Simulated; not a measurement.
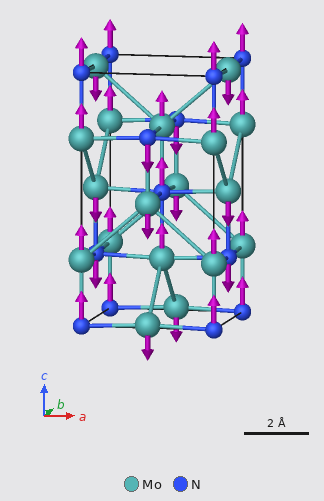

The lowest optical mode of solid Mo₂N, space group I4₁/amd (No. 141), at the zone centre. The purple arrows give the relative displacements of the atoms. A ball-and-stick model of the conventional cell (2 times the calculation's cell), seen slightly off an axis. Lengths and directions refer to the drawn axes.

Method: DFT PBE, scalar-relativistic, plane waves, PAW.

The input:
```yaml
crystal:
  lattice:
    - [-2.1272580166, 2.1272580166, 4.0175492283]
    - [2.1272580166, -2.1272580166, 4.0175492283]
    - [2.1272580166, 2.1272580166, -4.0175492283]
  atoms:
    - { symbol: Mo, position: [0.2608616654, 0.2608616654, 0.0] }
    - { symbol: Mo, position: [0.0108616654, 0.5108616654, 0.5] }
    - { symbol: Mo, position: [0.4891383346, 0.9891383346, 0.5] }
    - { symbol: Mo, position: [0.7391383346, 0.7391383346, 0.0] }
    - { symbol: "N", position: [0.0, 0.0, 0.0] }
    - { symbol: "N", position: [0.75, 0.25, 0.5] }
basis:
  ecutwfc: 420
kpoints:
  mp_grid: { grid: [12, 12, 12] }
hamiltonian:
  xc: pbe
scf:
  occupations: { method: fermi_dirac, width: 0.15 }
output:
  eigenvalues: true
phonons:
  method: dfpt
  eigenvectors: true
```

Run as
```bash
dft run input.yaml --threads 1 --pin off --max-ram 2560MiB --backend cpu --events-out ev --progress --plain --runs-dir out
```

The frequencies depend somewhat on the k-mesh and the smearing.

Is this crystal at a minimum with respect to the drawn distortion?

No. This is the B₁g mode at 43i cm⁻¹, the lowest optical level, Raman-active by symmetry. All motion is along c; atoms of one kind move against one another, with no net shift of any sublattice; the kinetic energy is shared as Mo 92 %, N 8 %. The frequency is imaginary, so the structure is unstable against this distortion. Freezing in the drawn pattern lowers the space group from I4₁/amd to Imma (No. 74).

The PBE phonon run behind this took 17 min (wall time) on one thread of Intel Xeon Platinum 8488C (Sapphire Rapids), with a peak memory of 2.1 GiB. The host was shared, so the time is rough. The program was a development build.
